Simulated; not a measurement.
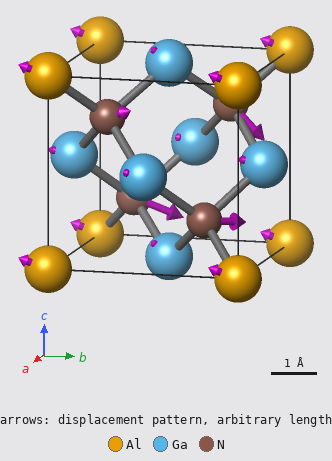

Phonons of crystalline AlGa$_{3}$N$_{4}$, at the zone centre. The optical levels lie at 194 (×3), 238 (×3), 418 (×3), 575 (×3), 611 (×3), 667 (×3), 691 (×2), 709 cm⁻¹. One mode is drawn. The purple arrows are the displacements of the atoms (eigenvector over the root of the mass), of arbitrary overall length and sign. Style: ball-and-stick. Shown: the cell of the calculation, slightly off an axis.

Theory: DFT LDA, scalar-relativistic, plane waves, PAW. Settings: plane-wave cutoff 420 eV; k-point mesh 6 × 6 × 6; occupations fixed; no spin polarisation.

Frequencies are those without the non-analytic (LO–TO) term.

**Which of these frequencies is the drawn mode's?**

The level at 575 cm⁻¹. This is the T₂ mode (triply degenerate; one member of the set is drawn), optical level 4 of 8, counted from below, infrared- and Raman-active by symmetry. It stretches the Ga–N bonds (1.93 Å); the kinetic energy is shared as N 83 %, Ga 10 %, Al 7 %. Its infrared intensity is 130 (D/Å)²/amu for the set.

A run of the LDA phonon calculation behind this took 4.8 min of wall time on 2 threads of Intel Xeon at 2.5 GHz (Skylake/Cascade Lake), with a peak memory of 1.8 GiB. The host was shared, so the time is rough. The program was a development build.
